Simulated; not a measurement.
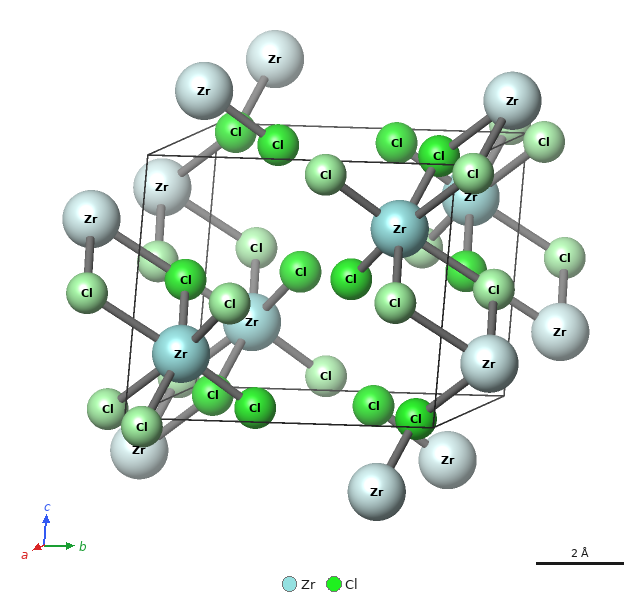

Crystal structure, ball-and-stick style, seen slightly off an axis. The edges of the conventional unit cell are marked. Bonds that leave the box are completed with the atoms at their other ends, in fainter colours.

Cell constants: a = 6.36 Å, b = 7.41 Å, c = 6.26 Å, α = 90.00°, β = 109.30°, γ = 90.00°.

Connected in the drawing: Cl–Zr up to 3.03 Å (cut-off distances).

Read off the composition.

Answer. ZrCl₄. The cell holds 2 Zr, 8 Cl, counting shared atoms by their share.

Determine the space group.

Answer. P2/c (No. 13), with Zr on 2e, Cl on 4g and Cl on 4g.

What are the neighbours of Zr?

Answer. Six Cl in a distorted octahedral arrangement at about 2.3 to 2.7 Å.

Starting structure: a structure based on an entry of the Crystallography Open Database. Earlier steps of the study may have refined or changed the cell and positions. It went into a calculation with the program.

Run time: the PBE+D3(BJ) single point behind this (10 atoms in its input) took 12 s of wall time on 2 threads of Arm Neoverse V1, with a peak memory of 0.69 GiB. The host was shared, so the time is rough. The program was a development build.
